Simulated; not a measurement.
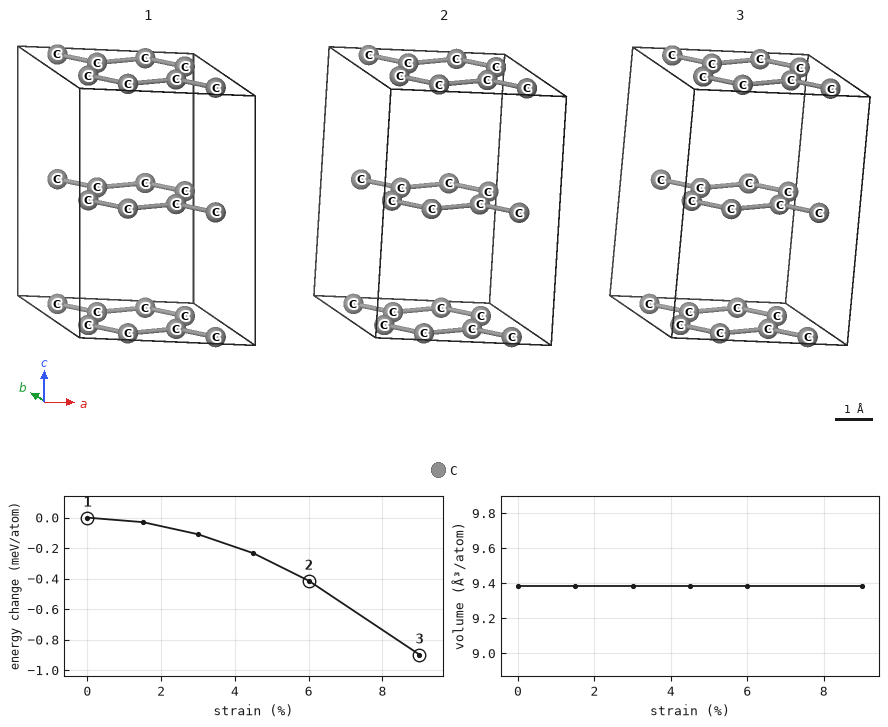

Members of a series of calculations on crystalline C (set up in P6/mmm), marked on the first curve. A ball-and-stick model of the cell of the calculation, repeated to show the pattern, seen slightly off an axis.

All numbers below come from DFT PBE+D3(BJ), scalar-relativistic, plane waves, PAW. (plane-wave cutoff 420 eV; k-point mesh 24 × 24 × 14; occupations gaussian; smearing width 0.1 eV; no spin polarisation)

Which kind of strain is it, and how does the structure respond?

Answer. Shear of c along a, cell held, atoms relaxed. 1 (strain 0.0 %): energy change 0.0 meV/atom, volume 9.38 Å³ per atom. 2 (strain 6.0 %): energy change −0.4 meV/atom, volume 9.38 Å³ per atom. 3 (strain 9.0 %): energy change −0.9 meV/atom, volume 9.38 Å³ per atom. The rest compares 1 with 3. The drawn cell changes at constant volume: a = b unchanged at 4.929 Å, c 7.135 → 7.164 Å (+0.4 %), α 90.0° → 92.6°, β 90.0° → 84.9°. 

Wall-clock times with 2 atoms in the input, where recorded: PBE+D3(BJ) single point, 3 s; PBE+D3(BJ) relaxation (5 runs), 21 to 25 s each. They ran on one thread of Intel Xeon 6975P-C (Granite Rapids). This isn't a like-for-like benchmark. The hosts were shared with other jobs. The program was a development build.
